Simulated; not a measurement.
System: TiAl₃, space group I4/mmm (No. 139).

Starting cell:
```yaml
crystal:
  lattice:
    - [3.84535, 0.00000, 0.00000]
    - [0.00000, 3.84535, 0.00000]
    - [0.00000, 0.00000, 8.62281]
  atoms:
    - { symbol: Ti, position: [0.00000, 0.00000, 0.00000] }
    - { symbol: Ti, position: [0.50000, 0.50000, 0.50000] }
    - { symbol: Al, position: [0.50000, 0.50000, 0.00000] }
    - { symbol: Al, position: [0.00000, 0.50000, 0.25000] }
    - { symbol: Al, position: [0.50000, 0.00000, 0.25000] }
    - { symbol: Al, position: [0.00000, 0.00000, 0.50000] }
    - { symbol: Al, position: [0.50000, 0.00000, 0.75000] }
    - { symbol: Al, position: [0.00000, 0.50000, 0.75000] }
```

One of the inputs:
```
crystal:
  lattice:
    - [3.8453468587, 0.0, 0.0]
    - [0.0, 3.8453468587, 0.0]
    - [0.0, 0.0, 8.6228095925]
  atoms:
    - { symbol: Ti, position: [0.0, 0.0, 0.0] }
    - { symbol: Ti, position: [0.5, 0.5, 0.5] }
    - { symbol: Al, position: [0.5, 0.5, 0.0] }
    - { symbol: Al, position: [0.0, 0.5, 0.25] }
    - { symbol: Al, position: [0.5, 0.0, 0.25] }
    - { symbol: Al, position: [0.0, 0.0, 0.5] }
    - { symbol: Al, position: [0.5, 0.0, 0.75] }
    - { symbol: Al, position: [0.0, 0.5, 0.75] }
basis:
  ecutwfc: 420
kpoints:
  mp_grid: { grid: [10, 10, 4] }
hamiltonian:
  xc: pbe
scf:
  occupations: { method: gaussian, width: 0.1 }
output:
  forces: true
  stress: true
  eigenvalues: true
```

Launched with:
```bash
dft run input.yaml --threads 1 --pin off --max-ram 2560MiB --backend cpu --events-out ev --progress --plain --runs-dir out
```

Computed with an electronic-structure code: energy, stress and cell of a relaxed crystal along a series of strains, atoms and what the cell freedom names relaxed within the symmetry; plane waves with PAW datasets, Γ-centred k mesh; energies extrapolated to zero smearing. Level: PBE, no spin polarisation.

wave cutoff 420 eV; k mesh 10×10×4; occupations Gaussian; smearing width 0.1 eV; strain kind biaxial in the ab plane; cell freedom length and tilt of c free.

Describe the result: the energy change and volume change against strain. The strain takes the values −3, −2, −1, 0, 1, 2, 3 %.

The energy rises on both sides of the starting structure, which is therefore the lowest of these points. The energy change is 25.34 meV/atom at strain −3 % and 21.90 meV/atom at 3 %; the lowest computed point is at strain 0 % (0.00 meV/atom). The volume change rises from −4.81 % at strain −3 % to 4.70 % at 3 %. The solid is metallic at every point.

| strain (%) | energy change (meV/atom) | volume change (%) |
| --- | --- | --- |
| −3 | 25.34 | −4.81 |
| −2 | 10.83 | −3.20 |
| −1 | 2.55 | −1.59 |
| 0 | 0.00 | 0.00 |
| 1 | 2.73 | 1.62 |
| 2 | 10.23 | 3.18 |
| 3 | 21.90 | 4.70 |

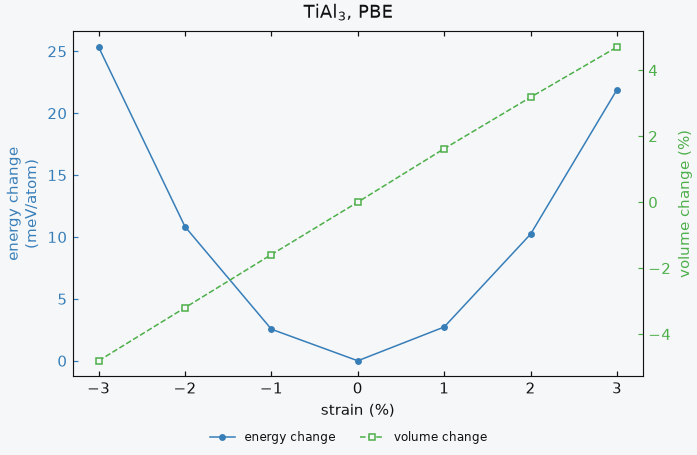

Wall times with 8 atoms in the input: PBE single point, 7 s; PBE cell relaxation (6 runs), 27 to 34 s each. They ran on one thread of Intel Xeon 6975P-C (Granite Rapids). Each time covers all that its run computed. The hosts were shared with other jobs. The program was a development build.
